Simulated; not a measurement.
One cell, run at 4 values of the k-point mesh.
The run: MnSe (F-43m, 2 atoms in the cell), by the program, DFT, LDA, PAW with the program's default frozen-core files, scalar-relativistic; cutoff 420 eV, Fermi–Dirac smearing of 0.08 eV, collinear spins.
ΔE is the free energy less its value at the densest setting, 14×14×14.
Dashed lines or grey bands mark the tolerance: 1 meV/atom and 0.1 GPa.
On logarithmic panels, open markers lie below the reference value and filled ones above.
Values: 3×3×3, 5×5×5, 8×8×8 and 14×14×14.

Question: How do the results converge (to 1 meV/atom and 0.1 GPa)?

Answer: The free energy is within 1 meV/atom of the densest setting's value from 8×8×8 on. It is off by 46 meV/atom at 3×3×3 and 2.3 meV/atom at 5×5×5. The pressure is within 0.1 GPa of the densest setting's value from 8×8×8 on. It is −5.31 GPa at 3×3×3, −5.14 GPa at 5×5×5 and −4.98 GPa at 14×14×14.

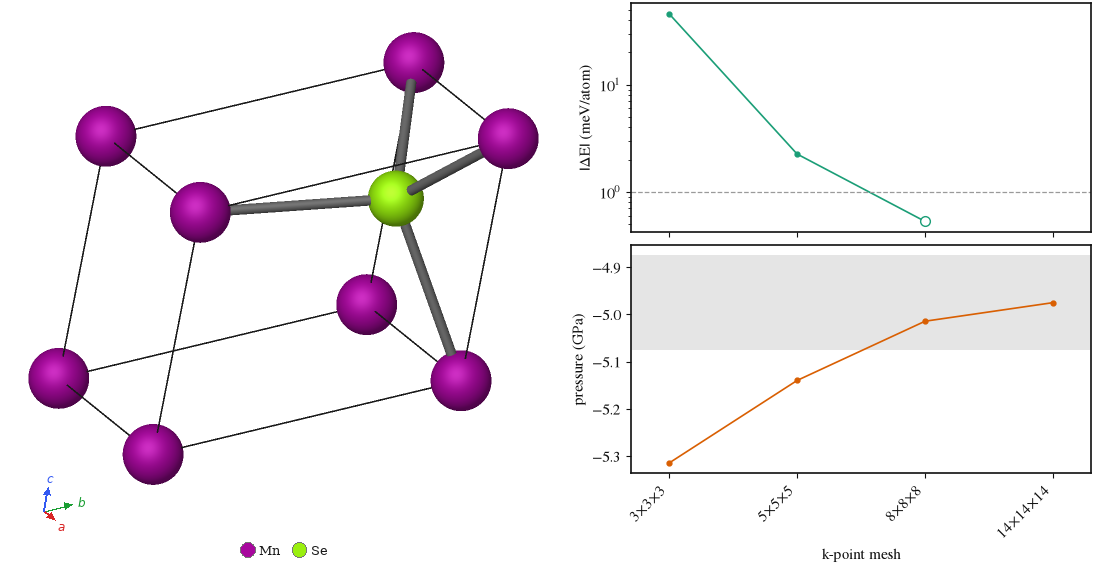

Beside the plot: the structure.

Timing: 4 timed runs behind this (inputs of 2 atoms) took 3.7 to 38 s of wall time each, on one thread (processor not recorded). The program was a development build.
